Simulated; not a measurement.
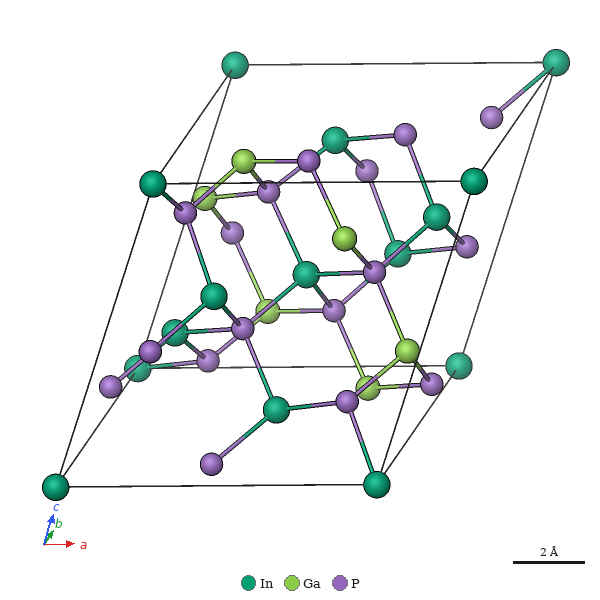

Structure drawing (ball-and-stick), viewed from a general direction. Atoms at the boundary of the supercell (the box) are drawn once for each face, edge or corner they touch. The host is InGaP₂, in a cell of 28 sites, and the cell is neutral.

> How does this supercell depart from the perfect host?

Indium on a gallium site (an antisite). It is bonded to four P in a tetrahedral arrangement at about 2.5 to 2.6 Å.

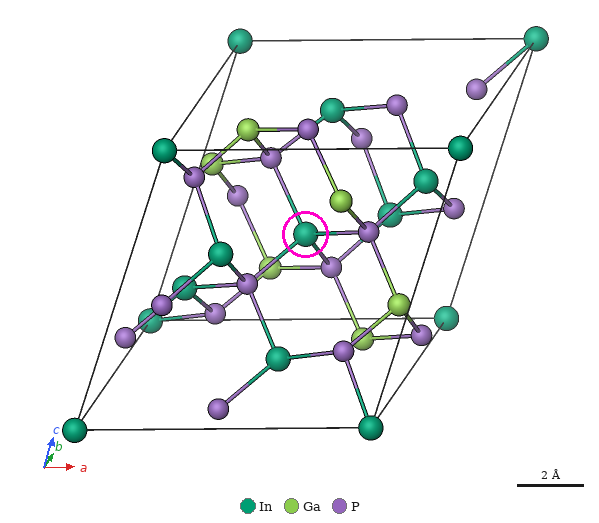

The same cell with a ring at the defect's site.

The atoms were relaxed in the host's cell with DFT PBE, scalar-relativistic, plane waves, PAW.

Cost: the PBE relaxation behind this (28 atoms in its input) took 2.5 min of wall time on 4 threads of Arm Neoverse N1, with a peak memory of 2.1 GiB. The machine was shared, so the time is rough. The program was a development build.
